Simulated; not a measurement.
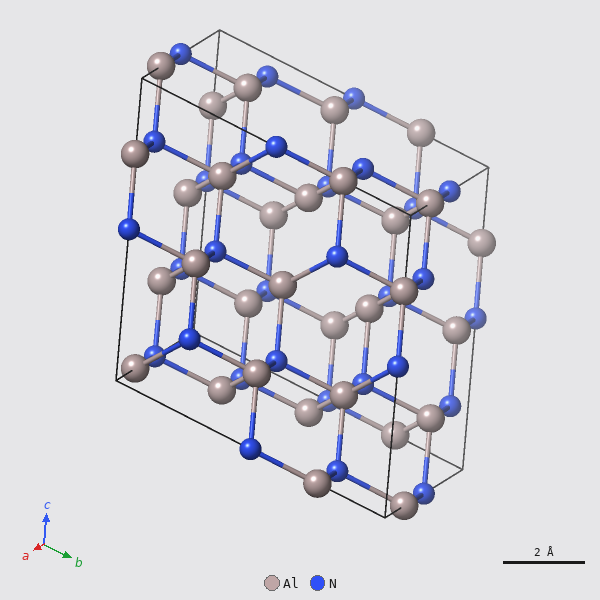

We look at a ball-and-stick model of the crystal slightly off an axis. The wireframe shows the supercell. The host is AlN, in a cell of 32 sites, and the cell is neutral.

Question: Where does the cell differ from the host, and how?

Answer: A nitrogen vacancy. Around the empty site lie four Al at about 1.9 Å.

Run with an electronic-structure code, DFT PBE, scalar-relativistic, plane waves, PAW and these settings: E_cut = 420 eV, a 2×2×2 k-point grid, Gaussian smearing of 0.01 eV, collinear spins.

Question: Is there a net spin in the supercell?

Answer: Yes, a net moment of 0.5 μB per cell in this solution.

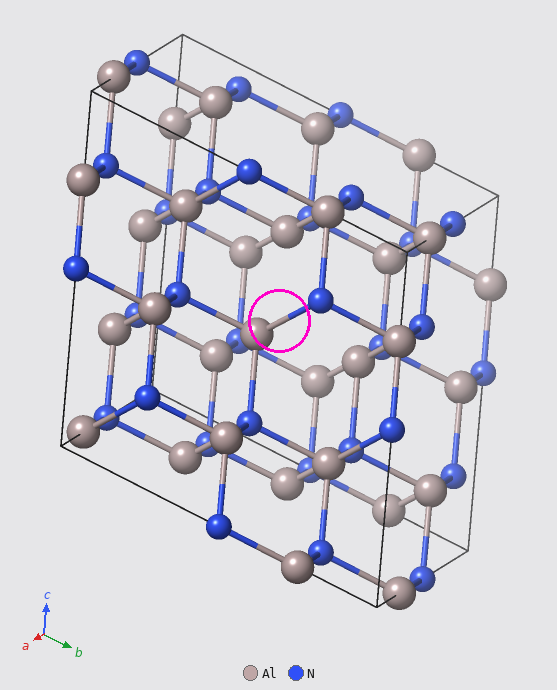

The same cell with a ring at the defect's site.

The atoms were relaxed in the host's cell with DFT PBE, scalar-relativistic, plane waves, PAW.

Time and hardware: the PBE relaxation behind this (31 atoms in its input) took 28 s of wall time on 4 threads of Arm Neoverse V1, with a peak memory of 0.96 GiB. The machine was shared with other jobs. The program was a development build.
